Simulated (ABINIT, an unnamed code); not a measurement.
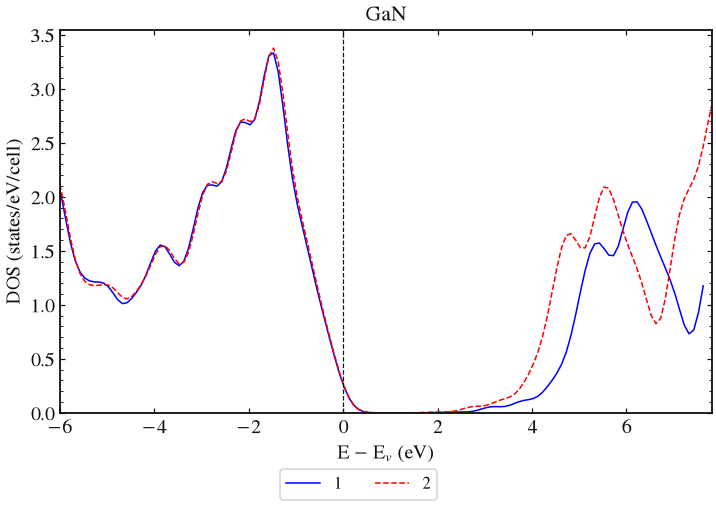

Total densities of states of wurtzite GaN, space group P6_3mc (No. 186), 4 atoms in the cell (a = 3.180 Å, c = 5.166 Å (hexagonal axes)), by two methods on the same cell. The DOS curves are built from the levels of the k mesh with Gaussians 0.55 eV wide, which also blur the band edges; ripples of that width can come from the mesh. Each is counted from its own valence-band top.

Which curve is which? The methods: LDA (unnamed-code LAPW), r2SCAN (ABINIT).

1 is r2SCAN (ABINIT); 2 is LDA (unnamed-code LAPW). r2SCAN (ABINIT) gives a gap of 2.38 eV and LDA (unnamed-code LAPW) gives a gap of 1.98 eV.

Settings. r2SCAN (ABINIT): JTH PAW PBE v2.0, no spin polarisation, no spin-orbit coupling, 10×10×5 k mesh, 844 eV cutoff, Fermi-Dirac smearing of 0.05 eV (ABINIT 10.8.3 (patched build)). LDA (unnamed-code LAPW): all-electron LAPW, no spin polarisation, no spin-orbit coupling, 10×10×5 k mesh, Fermi-Dirac smearing of 0.05 eV (unnamed code).

Gaps are the smallest over all k points computed. The two runs differ in program as well. The cell is at −4 GPa in LDA (unnamed-code LAPW) and 4 GPa in r2SCAN (ABINIT). LDA, GGA and most meta-GGA functionals understate gaps. r2SCAN (ABINIT): the PAW data sets were made with another functional.

Wall-clock times with 4 atoms in the input: LDA band structure in the unnamed code, 12 s on 2 threads of Intel Xeon 6975P-C (Granite Rapids). The times give a sense of scale. The hosts were shared, so the times are rough. The unnamed code was a development build.
